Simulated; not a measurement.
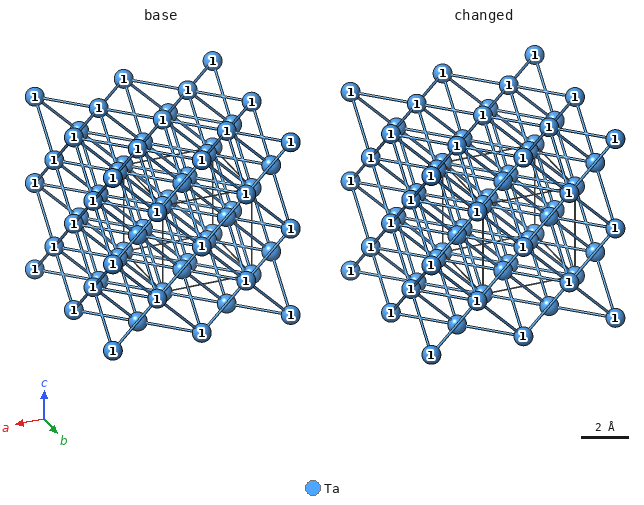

Left: a symmetric starting cell of Ta. Right: the same structure after one change, at the same scale. The picture is a ball-and-stick view of the conventional cell (4 times the calculation's cell), repeated 2 × 2 × 2 with one cell outlined, seen from a free direction. Lengths and directions refer to the drawn axes.

These are results of DFT PBE, scalar-relativistic, plane waves, PAW, not measurements. Set-up: plane-wave cutoff 420 eV; k-point mesh 18 × 18 × 18; occupations gaussian; smearing width 0.1 eV; no spin polarisation.

What distinguishes the right structure from the left one?

Answer. All lengths are scaled by +3.5 % (volume +10.9 %), the atoms keeping their fractional coordinates. No relaxation follows. The starting cell wasn't computed here and needn't be at equilibrium, so the pressure needn't be due to the change alone.

And its effect?

Answer. Some distances before and after: Ta–Ta 2.984 → 3.089 Å. The space group stays Fm-3m (No. 225). The pressure is −16.0 GPa (not all of it need come from the change, since the unchanged cell can be under pressure at this level too). All forces vanish by symmetry.

Cost: the PBE single point behind this took 2 s of wall time on one thread (processor not recorded). Command: `dft run input.yaml --threads 1 --pin off --max-ram 1331MiB --backend cpu --events-out ev --progress --plain --runs-dir out`. The program was a development build.
